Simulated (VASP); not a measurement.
# A series of single points on GdCu

System: GdCu (Pm-3m, 2 atoms in the cell).
Method: Kohn-Sham DFT of a periodic cell, PBE, VASP PAW PBE potentials, recommended, spin-polarised (VASP 6.6.1).

The 7 runs differ only in the geometry, by an even scaling of the cell at fixed fractional positions. The structure derives from an entry of the Crystallography Open Database.

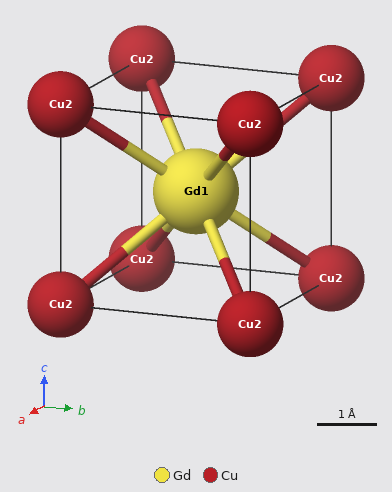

Figure 1. The structure of run 4 (ball-and-stick view of the cell of the calculation, seen slightly off an axis; atoms are numbered from 1 in the order of the input).

## INCAR of run 4
```
SYSTEM = GdCu
  ALGO = Normal
  EDIFF = 1E-7
  ENCUT = 520
  GGA = PE
  ISIF = 2
  ISMEAR = -1
  ISPIN = 2
  LASPH = .True.
  LCHARG = .False.
  LMAXMIX = 6
  LORBIT = 11
  LREAL = .False.
  LWAVE = .False.
  MAGMOM = 7 0.6
  NBANDS = 26
  NELM = 120
  PREC = Accurate
  SIGMA = 0.05
```

## KPOINTS of run 4
```
k-points
0
Gamma
  8 8 8
  0 0 0
```

## POSCAR of run 4
```
GdCu
1.0
    3.5020000000      0.0000000000      0.0000000000
    0.0000000000      3.5020000000      0.0000000000
    0.0000000000      0.0000000000      3.5020000000
Gd Cu
1 1
Direct
    0.5000000000      0.5000000000      0.5000000000
    0.0000000000      0.0000000000      0.0000000000
```

Command:
```bash
cat potpaw_PBE.64/Gd/POTCAR potpaw_PBE.64/Cu/POTCAR > POTCAR
mpirun -np 1 vasp_std > vasp.out
```

Run 3 has the same physical settings and fractional positions; its lattice vectors (Å) are:
```
   3.478496    0.000000    0.000000
   0.000000    3.478496    0.000000
   0.000000    0.000000    3.478496
```

## Results, with one run withheld

| run | volume per atom (Å³) | free energy per atom, from the lowest run given (meV) | pressure (GPa) |
| --- | --- | --- | --- |
| 1 | 20.186 | 23.57 | 5.24 |
| 2 | 20.615 | 11.54 | 3.48 |
| 3 | 21.045 | ? | ? |
| 4 | 21.474 | 0.16 | 0.57 |
| 5 | 21.904 | 0.00 | −0.70 |
| 6 | 22.333 | 3.05 | −1.82 |
| 7 | 22.763 | 9.00 | −2.78 |

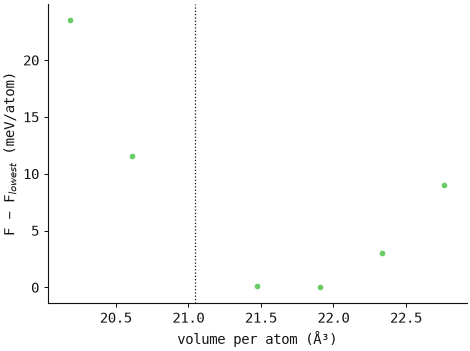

Figure 2. Free energy per atom of the runs given; the dotted line marks run 3.

What should run 3 give?

A cubic polynomial in V^(−2/3) (the Birch–Murnaghan form), fitted to the 6 runs given, misses them by under 0.01 meV per atom. With x = V^(−2/3) − 0.12928 Å⁻², it reads F = 0.0029004 + 903.45 x + 5.8589e+05 x² + 5.1321e+05 x³ (meV per atom). At run 3 it gives 3.87 meV per atom, and the run itself gives 3.87. The slope of the fit gives a pressure −dF/dV of 2.10 GPa there, and the run prints 1.98 GPa. The two needn't agree exactly: the fit is approximate, and the printed stress carries an error of its own. The fit has its minimum at 21.707 Å³ per atom, where V d²F/dV² gives 63.4 GPa: the bulk modulus at this level, since symmetry fixes the shape and the positions.

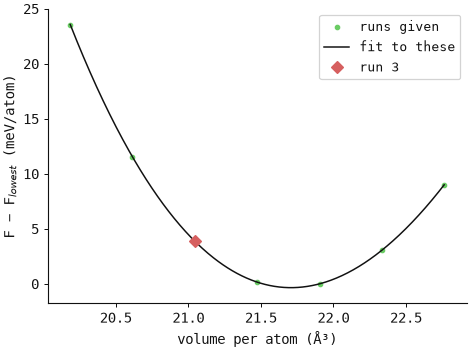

Figure 3. The fit and the withheld run.

## OSZICAR and lines of OUTCAR (run 3)
```
N       E                     dE             d eps       ncg     rms          rms(c)
DAV:   1     0.172015385350E+03    0.17202E+03   -0.10441E+04  4976   0.559E+03
DAV:   2     0.177491649482E+02   -0.15427E+03   -0.13477E+03  4468   0.415E+02
DAV:   3    -0.106562705824E+02   -0.28405E+02   -0.26699E+02  5150   0.140E+02
DAV:   4    -0.147687855263E+02   -0.41125E+01   -0.40670E+01  7022   0.433E+01
DAV:   5    -0.150398710138E+02   -0.27109E+00   -0.27045E+00  6142   0.118E+01    0.490E+01
DAV:   6    -0.207628115987E+02   -0.57229E+01   -0.43270E+01  5000   0.165E+02    0.489E+01
DAV:   7    -0.160984089399E+02    0.46644E+01   -0.89974E+00  4968   0.445E+01    0.259E+01
[...]
DAV:  17    -0.158636042422E+02    0.28166E-05   -0.28954E-04  7020   0.399E-01    0.101E-01
DAV:  18    -0.158636135609E+02   -0.93187E-05   -0.62402E-05  5920   0.594E-02    0.645E-02
DAV:  19    -0.158636132169E+02    0.34395E-06   -0.50109E-06  6708   0.206E-02    0.582E-02
DAV:  20    -0.158636130423E+02    0.17465E-06   -0.10188E-07  2924   0.414E-03    0.589E-02
DAV:  21    -0.158636067502E+02    0.62921E-05   -0.36552E-06  4500   0.793E-02    0.751E-02
DAV:  22    -0.158636026617E+02    0.40885E-05   -0.77558E-06  6282   0.108E-01    0.479E-02
DAV:  23    -0.158636022682E+02    0.39354E-06   -0.50839E-06  5628   0.900E-02    0.173E-02
DAV:  24    -0.158636024524E+02   -0.18429E-06   -0.15190E-06  5782   0.111E-02    0.137E-02
DAV:  25    -0.158636024664E+02   -0.13952E-07   -0.12639E-07  3212   0.124E-02
   1 F= -.15863602E+02 E0= -.15857622E+02  d E =-.119606E-01  mag=     7.1509
[... from OUTCAR:]
  free energy    TOTEN  =       -15.86360247 eV
  energy without entropy =      -15.85164184  energy(sigma->0) =      -15.85762215
 E-fermi :   4.6319     XC(G=0): -11.0753     alpha+bet :-11.2607
  free  energy   TOTEN  =       -15.8636024664 eV
  energy  without entropy=      -15.8516418393  energy(sigma->0) =      -15.85762215
```

Wall-clock times with 2 atoms in the input: PBE equation of state (6 runs), 88 s to 2.1 min each; PBE single point, 2.1 min. They ran on one MPI rank of Intel Xeon Platinum 8488C (Sapphire Rapids). The times give a sense of scale, and aren't a controlled comparison. The hosts were shared, so the times are rough.
